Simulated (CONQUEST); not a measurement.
## GaAs: 7 runs along one coordinate

System: GaAs (P6₃mc, 8 atoms in the cell).
Method: Kohn-Sham DFT of a periodic cell, PBEsol, PseudoDojo NC PBEsol, no spin polarisation (CONQUEST 1.3).

The 7 runs differ only in the geometry, by an even scaling of the cell at fixed fractional positions. The structure derives from a Materials Project entry.

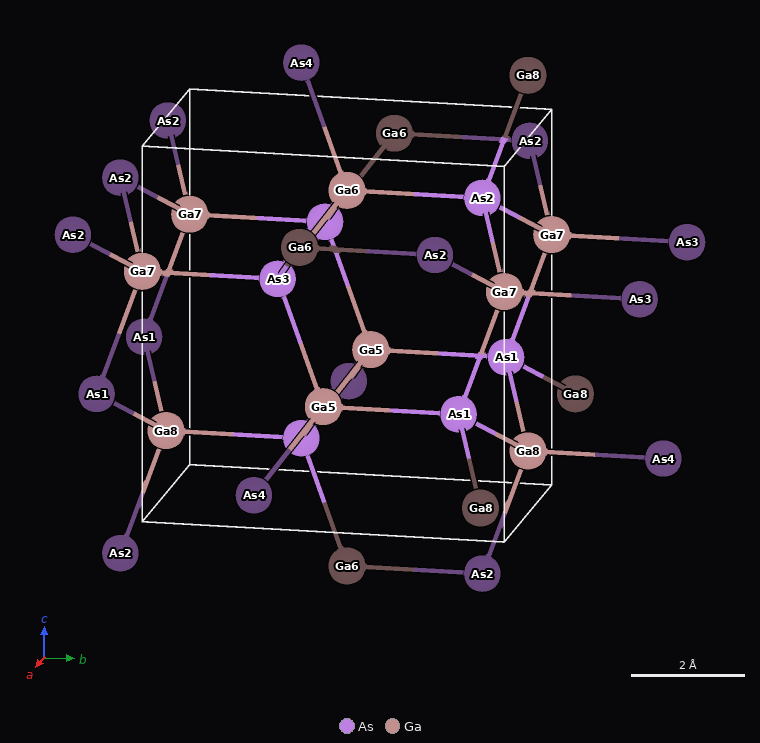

Figure 1. The structure of run 4 (ball-and-stick view of the cell of the calculation, seen slightly off an axis; neighbours outside the cell are drawn fainter; atoms are numbered from 1 in the order of the input). An atom can appear more than once, as a periodic image.

### Input of run 4
```
IO.Title GaAs
IO.Coordinates coords.dat
IO.FractionalAtomicCoords T
IO.Iprint 2
IO.Iprint_init 1
General.NumberOfSpecies 2
General.PseudopotentialType hamann
AtomMove.TypeOfRun static
AtomMove.FullStress T
Grid.PointsAlongX 40
Grid.PointsAlongY 64
Grid.PointsAlongZ 72
DM.SolutionMethod diagon
Diag.MPMesh T
Diag.GammaCentred T
Diag.MPMeshX 7
Diag.MPMeshY 4
Diag.MPMeshZ 4
Diag.kT 0.00183747
minE.SCTolerance 1e-6
SC.MaxIters 100
IO.AtomChargeOutput T
%block ChemicalSpeciesLabel
1 74.920 As
2 69.720 Ga
%endblock
```

Command:
```bash
OMP_NUM_THREADS=1 Conquest
```

Lattice vectors (Å) and fractional positions of run 4:
```
   3.993590    0.000000    0.000000
   0.000000    6.586109    0.000000
   0.000000    0.000000    6.917102
As  0.000000  0.874016  0.333333
As  0.500000  0.874016  0.833333
As  0.000000  0.374016  0.666667
As  0.500000  0.374016  0.166667
Ga  0.000000  0.499984  0.333333
Ga  0.500000  0.499984  0.833333
Ga  0.000000  0.999984  0.666667
Ga  0.500000  0.999984  0.166667
```

Run 5 has the same physical settings and fractional positions; its lattice vectors (Å) are:
```
   4.020039    0.000000    0.000000
   0.000000    6.629727    0.000000
   0.000000    0.000000    6.962912
```

### Results, with one run withheld

```tsv
run	volume per atom (Å³)	free energy per atom, from the lowest run given (meV)	pressure (GPa)	gap on the mesh (eV)
1	21.377	24.00	5.58	0.80
2	21.832	11.17	3.53	0.75
3	22.287	3.47	1.92	0.63
4	22.742	0.00	0.48	0.46
5	23.197	?	?	?
6	23.652	4.90	−2.23	0.16
7	24.106	12.59	−3.15	0.00
```

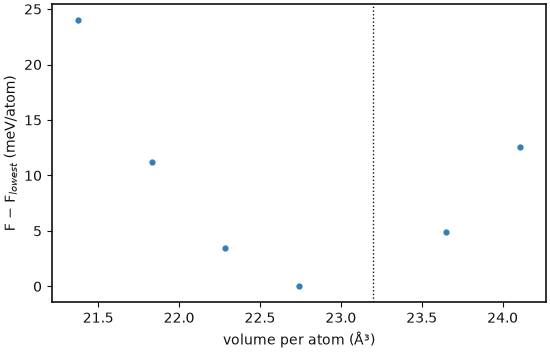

Figure 2. Free energy per atom of the runs given; the dotted line marks run 5.

What should run 5 give?

A cubic polynomial in V^(−2/3) (the Birch–Murnaghan form), fitted to the 6 runs given, misses them by at most 0.08 meV per atom. With x = V^(−2/3) − 0.12498 Å⁻², it reads F = 0.43066 + 1375.6 x + 7.2185e+05 x² − 8.0457e+05 x³ (meV per atom). At run 5 it gives 0.63 meV per atom, and the run itself gives 0.52. The slope of the fit gives a pressure −dF/dV of −0.89 GPa there, and the run prints −0.85 GPa. The fit has its minimum at 22.894 Å³ per atom, where V d²F/dV² gives 69.3 GPa. Cell shape and fractional positions are held, so this is the stiffness under even scaling; the relaxed bulk modulus wasn't computed. The gap on the mesh goes, without turning, from 0.80 eV in run 1 to 0.00 eV in run 7; run 5 has 0.31 eV. These are gaps of this functional on this mesh, which can miss the band edges; they aren't the measured gap.

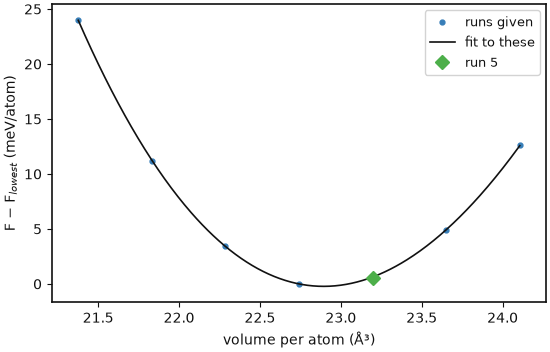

Figure 3. The fit and the withheld run.

### Some lines of the output (run 5)
```
[...]
          DFT Total Energy                 :      -729.113991565171091 Ha
          Free Energy (E-TS)               :      -729.142843569953584 Ha
          DFT Total Energy                 :      -729.139836307821724 Ha
          Free Energy (E-TS)               :      -729.140655254901048 Ha
          DFT Total Energy                 :      -729.140428017930731 Ha
          Free Energy (E-TS)               :      -729.140489008293230 Ha
          DFT Total Energy                 :      -729.140466337701582 Ha
          Free Energy (E-TS)               :      -729.140485713936073 Ha
          DFT Total Energy                 :      -729.140467759587978 Ha
          Free Energy (E-TS)               :      -729.140485694288486 Ha
          DFT Total Energy                 :      -729.140467906185222 Ha
      | Free Energy as E-TS      =      -729.140485694288486 Ha
      |* DFT total energy        =      -729.140467906185222 Ha
    force: Average pressure:     -0.85137503 GPa
```

Notes: With a small basis of atomic orbitals these values can differ much from converged plane-wave results.

Timing: 7 timed runs behind this (PBEsol equation of state) took 4.3 to 4.9 min of wall time each (median 4.4 min), on one thread of Intel Xeon at 2.5 GHz (Skylake/Cascade Lake). The hosts were shared with other jobs.
